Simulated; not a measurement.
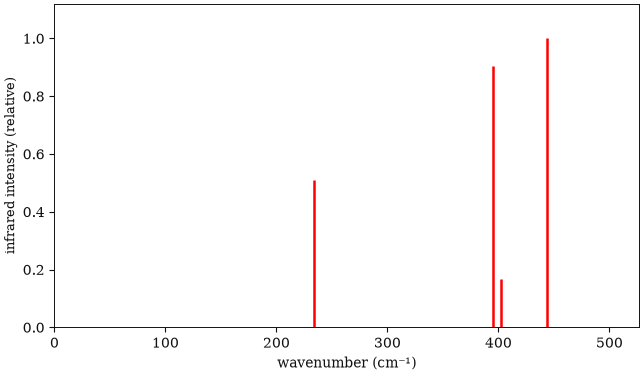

The figure shows the infrared spectrum of the zone-centre phonons. The spectrum is scaled to its strongest line. These are zero-field (TO) frequencies; inactive modes don't show.

Calculation: perturbation theory at the zone centre of a relaxed insulator, optical modes (intensities summed over a level), dielectric tensors and Born charges, a negative frequency is imaginary, spin-unpolarised plane waves. Level: PBEsol.

Q: For which of these solids was it computed?
A. BAsO₄, I-4 (No. 82), 11.5 Å³/atom
B. MgF₂, P4_2/mnm (No. 136), 11.0 Å³/atom
C. LiHS, Ama2 (No. 40), 15.2 Å³/atom
D. RbAlF₄, P4/mmm (No. 123), 14.1 Å³/atom

A: B, MgF₂: strongest line at 443.4, highest clear line at 443.4 cm⁻¹. The others give: BAsO₄, strongest line at 911.8, highest clear line at 911.8 cm⁻¹; RbAlF₄, strongest line at 313.9, highest clear line at 654.9 cm⁻¹; LiHS, strongest line at 327.0, highest clear line at 2529.9 cm⁻¹.

For LiHS, limits of the calculation: empty bands loosely converged; reference bands not vouched for.

For MgF₂, limits of the calculation: empty bands loosely converged; reference bands not vouched for.

Time and hardware: 4 timed runs behind this (PBEsol phonon) needed 7.6 to 92 s of wall time each, on 2 threads of AMD EPYC 7R13 (Zen 3), plus one NVIDIA H100 GPU for 2 of the runs. The hosts were shared with other jobs. The program was a development build.
